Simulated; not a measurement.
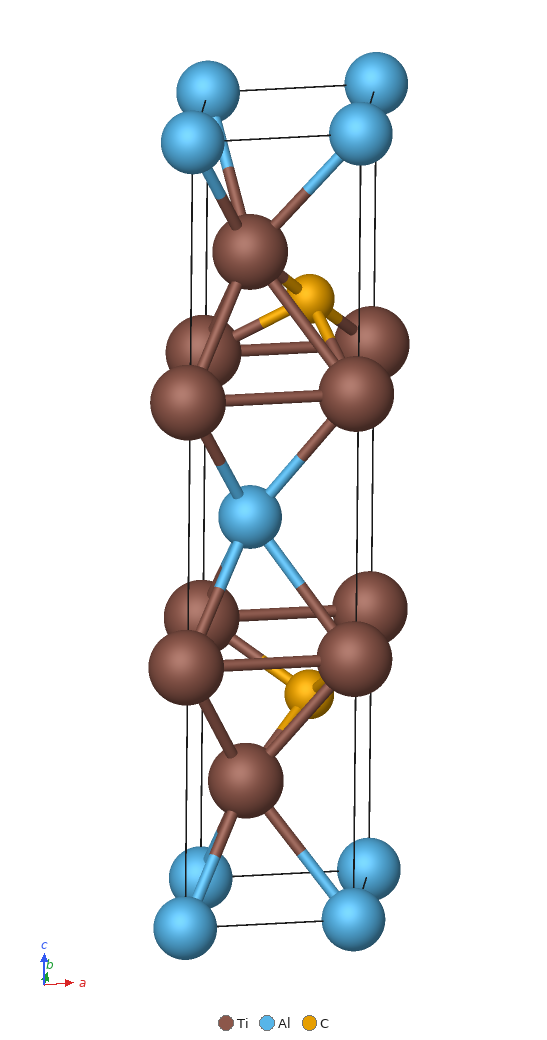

Crystal structure, ball-and-stick style, seen from a general direction. The edges of the unit cell are marked.

Ti₂AlC, a = 2.98 Å, b = 3.20 Å, c = 13.35 Å, α = 83.40°, β = 89.46°, γ = 66.91°.

The calculation used DFT PBEsol, scalar-relativistic, plane waves, PAW, with a 420 eV plane-wave basis, k-points about 0.14 Å⁻¹ apart, Gaussian smearing of 0.15 eV, no spin polarisation.

What does the calculation say: metal or gapped?

No gap: in this calculation bands cross the Fermi level.

What pressure does the calculation give for this cell?

The computed pressure is -4.8 GPa (stretched: it would shrink). The stress isn't hydrostatic: its largest component is 22.7 GPa in size.

The starting point was a structure listed in the Materials Project. The cell was then strained or its atoms displaced on purpose. A calculation with the program used it as input.

At this level of theory the run's own cell isn't at rest (stretched, at -5 GPa and force components up to 1.4 eV/Å), so its distances can differ from those at equilibrium, the more so the softer the solid.

The PBEsol single point behind this (8 atoms in its input) took 40 s of wall time on 2 threads of AMD EPYC 9R45 (Zen 5), with a peak memory of 2.1 GiB. The command was `dft run input.yaml --threads 2 --pin off --max-ram 5120MiB --backend cpu --events-out ev --progress --plain --runs-dir out`. The host was shared with other jobs. The program was a development build.
